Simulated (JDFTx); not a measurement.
Geometry relaxation, with input and output: ZnO (part 1 of 2)

The run: geometry relaxation of ZnO (P6₃mc, 4 atoms in the cell). Method and program: Kohn-Sham DFT of a periodic cell, r2SCAN, SG15-PBE-1.2, no spin polarisation (JDFTx 1.7.0 (patched build)).

The structure derives from an entry of the Crystallography Open Database.

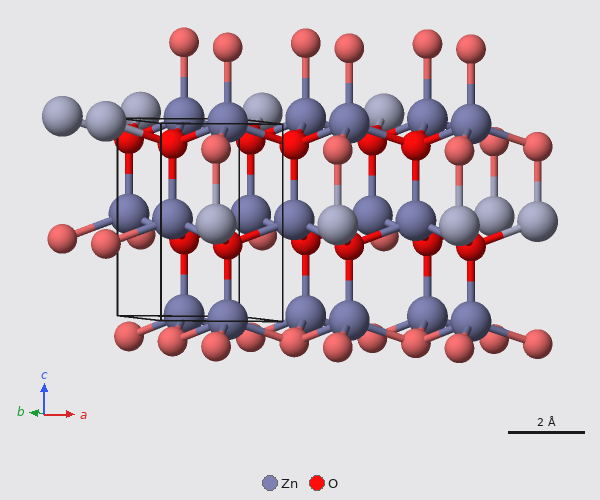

**Figure 1.** The input geometry (ball-and-stick view of the cell of the calculation, repeated 3 × 2 × 1, seen at an oblique angle; neighbours outside the cell are drawn fainter). An atom can appear more than once, as a periodic image. Near neighbours in the periodic cell (some may lie outside the picture): Zn has 4 O at 1.97 to 1.98 Å; O has 4 Zn at 1.97 to 1.98 Å.

### Summary

- outcome: converged
- space group (tolerance 0.01 Å): P6₃mc (186)
- electrons treated: 52
- free energy: −11767.5581 eV
- gap on the k-point mesh: 1.27 eV
- pressure: −0.01 GPa
- final volume: 47.33 Å³
- largest force (length of the vector) at the end: 0.010 eV/Å
- final cell: a = 3.243 Å, b = 3.243 Å, c = 5.197 Å, α = 90.00°, β = 90.00°, γ = 120.00°
- hardware: 1 thread of Intel Xeon (Sapphire Rapids), 16 GiB of memory available, shared host

### Notes

Points of doubt noted for this run: coarse mesh; metagga forces on grid.

### The input
```
lattice Hexagonal 6.1403022146 9.8373642945
coords-type Lattice
ion Zn     0.6666666667     0.3333333333     0.0000000000 1
ion Zn     0.3333333333     0.6666666667     0.5000000000 1
ion O      0.3333333333     0.6666666667     0.8790100000 1
ion O      0.6666666667     0.3333333333     0.3790100000 1

ion-species pseudo/Zn.upf
ion-species pseudo/O.upf
elec-cutoff 40 320
elec-ex-corr mgga-x-r2scan mgga-c-r2scan
kpoint-folding 4 4 2
elec-smearing Fermi 0.0018374661
elec-n-bands 34
electronic-SCF nIterations 100 energyDiffThreshold 1e-09
electronic-minimize nIterations 30 energyDiffThreshold 1e-7
forces-output-coords Cartesian
lattice-minimize nIterations 40 energyDiffThreshold 1e-6

dump-name run.$VAR
dump End Ecomponents EigStats BandEigs Kpoints Forces Stress ElecDensity KEdensity
```

Launched with:
```bash
jdftx -c 1 -i ZnO.in -o ZnO.out
```

### The program's output
```
*************** JDFTx 1.7.0 (patched build) ***************

Input parsed successfully to the following command list (including defaults):
[... the input with its defaults ...]

---------- Setting up symmetries ----------

Found 24 point-group symmetries of the bravais lattice
Found 12 space-group symmetries with basis
Applied RMS atom displacement 3.54511e-10 bohrs to make symmetries exact.

---------- Initializing the Grid ----------
R =
[       6.1403     -3.07015            0  ]
[            0      5.31766            0  ]
[            0            0      9.83736  ]
unit cell volume = 321.21
G =
[    1.02327   0.590785         -0  ]
[          0    1.18157          0  ]
[          0         -0   0.638706  ]
Minimum fftbox size, Smin = [  52  52  80  ]
Chosen fftbox size, S = [  54  54  80  ]

---------- Initializing tighter grid for wavefunction operations ----------
R =
[       6.1403     -3.07015            0  ]
[            0      5.31766            0  ]
[            0            0      9.83736  ]
unit cell volume = 321.21
G =
[    1.02327   0.590785         -0  ]
[          0    1.18157          0  ]
[          0         -0   0.638706  ]
Minimum fftbox size, Smin = [  36  36  60  ]
Chosen fftbox size, S = [  36  36  60  ]

---------- Exchange Correlation functional ----------
Initialized LibXC exchange functional 'Re-regularized SCAN exchange by Furness et al'
Initialized LibXC correlation functional 'Re-regularized SCAN correlation by Furness et al'

---------- Setting up pseudopotentials ----------
Width of ionic core gaussian charges (only for fluid interactions / plotting) set to 0

Reading pseudopotential file 'pseudo/Zn.upf':
  'Zn' pseudopotential, 'PBE' functional
  Generated using ONCVPSP code by D. R. Hamann
  20 valence electrons, 0 orbitals, 6 projectors, 602 radial grid points, with lMax = 2
  Core radius for overlap checks: 1.85 bohrs.

Reading pseudopotential file 'pseudo/O.upf':
  'O' pseudopotential, 'PBE' functional
  Generated using ONCVPSP code by D. R. Hamann
  6 valence electrons, 0 orbitals, 4 projectors, 602 radial grid points, with lMax = 1
  Core radius for overlap checks: 1.29 bohrs.

Initialized 2 species with 4 total atoms.

Folded 1 k-points by 4x4x2 to 32 k-points.

---------- Setting up k-points, bands, fillings ----------
Reduced to 8 k-points under symmetry.
Computing the number of bands and number of electrons
Calculating initial fillings.
nElectrons:  52.000000   nBands: 34   nStates: 8

----- Setting up reduced wavefunction bases (one per k-point) -----
average nbasis = 3877.594 , ideal nbasis = 3881.261

---------- Setting up ewald sum ----------
Optimum gaussian width for ewald sums = 2.168518 bohr.
Real space sum over 1089 unit cells with max indices [  5  5  4  ]
Reciprocal space sum over 2873 terms with max indices [  6  6  8  ]

---------- Allocating electronic variables ----------
Initializing wave functions:  (No orbitals for LCAO)  bandwidth-limited random numbers

--------- Lattice Minimization ---------

Setting the auxilliary hamiltonian equal to the subspace hamiltonian.

-------- Electronic minimization -----------
Will mix electronic and kinetic density at each iteration.
	FillingsUpdate:  mu: +2.048631541  nElectrons: 52.000000
	FillingsUpdate:  mu: -0.368303009  nElectrons: 52.000000
SCF: Cycle:  0   F: -393.840662221804791   dF: -1.714e+02   |Residual|: 2.459e+01   |deigs|: 4.702e+00
	FillingsUpdate:  mu: -0.779326016  nElectrons: 52.000000
SCF: Cycle:  1   F: -400.731795366438917   dF: -6.891e+00   |Residual|: 4.864e+01   |deigs|: 8.718e-01
	FillingsUpdate:  mu: -0.985034958  nElectrons: 52.000000
SCF: Cycle:  2   F: -342.857807066849432   dF: +5.787e+01   |Residual|: 1.017e+02   |deigs|: 1.934e+00
	FillingsUpdate:  mu: -1.024797672  nElectrons: 52.000000
SCF: Cycle:  3   F: -348.946956402743922   dF: -6.089e+00   |Residual|: 9.600e+01   |deigs|: 1.306e+00
	FillingsUpdate:  mu: -0.154909321  nElectrons: 52.000000
SCF: Cycle:  4   F: -422.198764951215935   dF: -7.325e+01   |Residual|: 3.794e+01   |deigs|: 2.920e+00
	FillingsUpdate:  mu: -0.135223492  nElectrons: 52.000000
SCF: Cycle:  5   F: -423.126314841354201   dF: -9.275e-01   |Residual|: 3.608e+01   |deigs|: 5.535e-02
	FillingsUpdate:  mu: +0.379862411  nElectrons: 52.000000
SCF: Cycle:  6   F: -432.018011906256618   dF: -8.892e+00   |Residual|: 4.514e+00   |deigs|: 1.578e+00
	FillingsUpdate:  mu: +0.493127041  nElectrons: 52.000000
SCF: Cycle:  7   F: -429.955789860674713   dF: +2.062e+00   |Residual|: 7.349e+00   |deigs|: 1.132e-01
	FillingsUpdate:  mu: -0.000000000  nElectrons: 52.000000
SCF: Cycle:  8   F: -429.584213399338410   dF: +3.716e-01   |Residual|: 2.029e+01   |deigs|: 8.188e-01
	FillingsUpdate:  mu: +0.369418540  nElectrons: 52.000000
SCF: Cycle:  9   F: -427.951518610974745   dF: +1.633e+00   |Residual|: 2.603e+01   |deigs|: 2.912e-01
	FillingsUpdate:  mu: +0.382743469  nElectrons: 52.000000
SCF: Cycle: 10   F: -427.225340576680651   dF: +7.262e-01   |Residual|: 2.645e+01   |deigs|: 2.810e-02
	FillingsUpdate:  mu: +0.345042337  nElectrons: 52.000000
SCF: Cycle: 11   F: -429.120736382387349   dF: -1.895e+00   |Residual|: 2.441e+01   |deigs|: 1.832e-01
	FillingsUpdate:  mu: +0.297441822  nElectrons: 52.000000
SCF: Cycle: 12   F: -430.445142091827620   dF: -1.324e+00   |Residual|: 1.622e+01   |deigs|: 1.137e-01
	FillingsUpdate:  mu: +0.364711029  nElectrons: 52.000000
SCF: Cycle: 13   F: -432.357395079302194   dF: -1.912e+00   |Residual|: 5.653e+00   |deigs|: 5.650e-01
	FillingsUpdate:  mu: +0.333140673  nElectrons: 52.000000
SCF: Cycle: 14   F: -432.394078409058011   dF: -3.668e-02   |Residual|: 1.436e+00   |deigs|: 5.909e-02
	FillingsUpdate:  mu: +0.387077423  nElectrons: 52.000000
SCF: Cycle: 15   F: -432.438253220721094   dF: -4.417e-02   |Residual|: 1.546e+00   |deigs|: 8.582e-02
	FillingsUpdate:  mu: +0.394349249  nElectrons: 52.000000
SCF: Cycle: 16   F: -432.415151829002525   dF: +2.310e-02   |Residual|: 2.742e+00   |deigs|: 4.131e-02
	FillingsUpdate:  mu: +0.385589532  nElectrons: 52.000000
SCF: Cycle: 17   F: -432.430014310219917   dF: -1.486e-02   |Residual|: 2.117e+00   |deigs|: 1.985e-02
	FillingsUpdate:  mu: +0.380663934  nElectrons: 52.000000
SCF: Cycle: 18   F: -432.444770117866483   dF: -1.476e-02   |Residual|: 1.216e+00   |deigs|: 1.954e-02
	FillingsUpdate:  mu: +0.376156572  nElectrons: 52.000000
SCF: Cycle: 19   F: -432.449149135005939   dF: -4.379e-03   |Residual|: 4.114e-01   |deigs|: 1.460e-02
	FillingsUpdate:  mu: +0.376982854  nElectrons: 52.000000
SCF: Cycle: 20   F: -432.449658858283669   dF: -5.097e-04   |Residual|: 4.005e-02   |deigs|: 3.626e-03
	FillingsUpdate:  mu: +0.378721186  nElectrons: 52.000000
SCF: Cycle: 21   F: -432.449717538617392   dF: -5.868e-05   |Residual|: 1.972e-02   |deigs|: 3.032e-03
	FillingsUpdate:  mu: +0.378545279  nElectrons: 52.000000
SCF: Cycle: 22   F: -432.449720392101256   dF: -2.853e-06   |Residual|: 2.430e-03   |deigs|: 2.215e-04
	FillingsUpdate:  mu: +0.378519434  nElectrons: 52.000000
SCF: Cycle: 23   F: -432.449720719711081   dF: -3.276e-07   |Residual|: 2.095e-03   |deigs|: 4.501e-05
	FillingsUpdate:  mu: +0.378489859  nElectrons: 52.000000
SCF: Cycle: 24   F: -432.449720800204489   dF: -8.049e-08   |Residual|: 3.745e-04   |deigs|: 5.905e-05
	FillingsUpdate:  mu: +0.378497314  nElectrons: 52.000000
SCF: Cycle: 25   F: -432.449720816009858   dF: -1.581e-08   |Residual|: 6.317e-04   |deigs|: 1.416e-05
	FillingsUpdate:  mu: +0.378491246  nElectrons: 52.000000
SCF: Cycle: 26   F: -432.449720822147356   dF: -6.137e-09   |Residual|: 3.312e-04   |deigs|: 2.344e-05
	FillingsUpdate:  mu: +0.378491425  nElectrons: 52.000000
SCF: Cycle: 27   F: -432.449720823124494   dF: -9.771e-10   |Residual|: 1.193e-04   |deigs|: 1.610e-06
	FillingsUpdate:  mu: +0.378491897  nElectrons: 52.000000
SCF: Cycle: 28   F: -432.449720823420762   dF: -2.963e-10   |Residual|: 5.105e-05   |deigs|: 3.172e-06
SCF: Converged (|Delta E|<1.000000e-09 for 2 iters).

Setting wave functions to eigenvectors of Hamiltonian
# Lattice vectors:
R =
[       6.1403     -3.07015            0  ]
[            0      5.31766            0  ]
[            0            0      9.83736  ]
unit cell volume = 321.21

# Strain tensor in Cartesian coordinates:
[            0            0            0  ]
[            0            0            0  ]
[            0            0            0  ]

# Stress tensor in Cartesian coordinates [Eh/a0^3]:
[  4.21272e-05            0            0  ]
[            0  4.21272e-05            0  ]
[            0            0  5.08282e-06  ]

# Ionic positions in lattice coordinates:
ion Zn   0.666666666666667   0.333333333333333   0.000000000000000 1
ion Zn   0.333333333333333   0.666666666666667   0.500000000000000 1
ion O   0.333333333333333   0.666666666666667   0.879010000000000 1
ion O   0.666666666666667   0.333333333333333   0.379010000000000 1

# Forces in Cartesian coordinates:
force Zn  -0.000000000000000  -0.000000000000000  -0.001407978186407 1
force Zn  -0.000000000000000   0.000000000000000  -0.001407978186407 1
force O  -0.000000000000000  -0.000000000000000   0.001811046117568 1
force O   0.000000000000000   0.000000000000000   0.001811046117568 1

# Energy components:
   Eewald =     -253.7130673554078442
       EH =      152.0272357477823277
     Eloc =     -346.1612990394299914
      Enl =     -134.6308439522385640
      Exc =      -43.8165389556453917
       KE =      193.8447927468542105
-------------------------------------
     Etot =     -432.4497208080852033
       TS =        0.0000000153355611
-------------------------------------
        F =     -432.4497208234207619

LatticeMinimize: Iter:   0  F: -432.449720823420762  |grad|_K:  4.269e-03

-------- Electronic minimization -----------
Will mix electronic and kinetic density at each iteration.
	FillingsUpdate:  mu: +0.378491897  nElectrons: 52.000000
	FillingsUpdate:  mu: +0.379212867  nElectrons: 52.000000
SCF: Cycle:  0   F: -432.449462897799492   dF: -1.176e-03   |Residual|: 1.494e-01   |deigs|: 4.107e-05
	FillingsUpdate:  mu: +0.378975712  nElectrons: 52.000000
SCF: Cycle:  1   F: -432.449681587652037   dF: -2.187e-04   |Residual|: 5.701e-02   |deigs|: 9.131e-04
	FillingsUpdate:  mu: +0.378914194  nElectrons: 52.000000
SCF: Cycle:  2   F: -432.449736281028095   dF: -5.469e-05   |Residual|: 8.520e-03   |deigs|: 4.699e-04
	FillingsUpdate:  mu: +0.378949609  nElectrons: 52.000000
SCF: Cycle:  3   F: -432.449737320363226   dF: -1.039e-06   |Residual|: 3.246e-03   |deigs|: 1.945e-04
	FillingsUpdate:  mu: +0.378954839  nElectrons: 52.000000
SCF: Cycle:  4   F: -432.449737605178768   dF: -2.848e-07   |Residual|: 2.448e-03   |deigs|: 4.249e-05
	FillingsUpdate:  mu: +0.378925834  nElectrons: 52.000000
SCF: Cycle:  5   F: -432.449737669609874   dF: -6.443e-08   |Residual|: 1.487e-03   |deigs|: 1.005e-04
	FillingsUpdate:  mu: +0.378925117  nElectrons: 52.000000
SCF: Cycle:  6   F: -432.449737694412363   dF: -2.480e-08   |Residual|: 7.760e-04   |deigs|: 2.542e-05
	FillingsUpdate:  mu: +0.378923283  nElectrons: 52.000000
SCF: Cycle:  7   F: -432.449737701933032   dF: -7.521e-09   |Residual|: 5.340e-04   |deigs|: 2.822e-05
	FillingsUpdate:  mu: +0.378921139  nElectrons: 52.000000
SCF: Cycle:  8   F: -432.449737703188987   dF: -1.256e-09   |Residual|: 4.033e-04   |deigs|: 5.834e-06
	FillingsUpdate:  mu: +0.378917943  nElectrons: 52.000000
SCF: Cycle:  9   F: -432.449737704423796   dF: -1.235e-09   |Residual|: 1.001e-04   |deigs|: 1.261e-05
	FillingsUpdate:  mu: +0.378918181  nElectrons: 52.000000
SCF: Cycle: 10   F: -432.449737704602910   dF: -1.791e-10   |Residual|: 5.229e-05   |deigs|: 1.668e-06
	FillingsUpdate:  mu: +0.378918402  nElectrons: 52.000000
SCF: Cycle: 11   F: -432.449737704639290   dF: -3.638e-11   |Residual|: 1.483e-05   |deigs|: 1.151e-06
SCF: Converged (|Delta E|<1.000000e-09 for 2 iters).

Setting wave functions to eigenvectors of Hamiltonian
# Lattice vectors:
R =
[      6.13853     -3.06927            0  ]
[            0      5.31612            0  ]
[            0            0      9.83702  ]
unit cell volume = 321.013

# Strain tensor in Cartesian coordinates:
[ -0.000288508            0            0  ]
[            0 -0.000288508            0  ]
[            0            0 -3.48098e-05  ]

# Stress tensor in Cartesian coordinates [Eh/a0^3]:
[  3.68644e-05            0            0  ]
[            0  3.68644e-05            0  ]
[            0            0   7.2779e-06  ]

# Ionic positions in lattice coordinates:
ion Zn   0.666666666666667   0.333333333333333  -0.000163612132661 1
ion Zn   0.333333333333333   0.666666666666667   0.499836387867339 1
ion O   0.333333333333333   0.666666666666667   0.879173612132661 1
ion O   0.666666666666667   0.333333333333333   0.379173612132661 1

# Forces in Cartesian coordinates:
force Zn   0.000000000000000   0.000000000000000  -0.001122854372334 1
force Zn  -0.000000000000000   0.000000000000000  -0.001122854372334 1
force O   0.000000000000000   0.000000000000000   0.001529157522510 1
force O  -0.000000000000000   0.000000000000000   0.001529157522510 1

# Energy components:
   Eewald =     -253.7658872494072853
       EH =      151.9926230828314146
     Eloc =     -346.0750032689238083
      Enl =     -134.6314116792535174
      Exc =      -43.8172096784752299
       KE =      193.8471511038077608
-------------------------------------
     Etot =     -432.4497376894207719
       TS =        0.0000000152185307
-------------------------------------
        F =     -432.4497377046392899

LatticeMinimize: Iter:   1  F: -432.449737704639290  |grad|_K:  3.622e-03  alpha:  1.000e+00  linmin: -2.782e-01
```
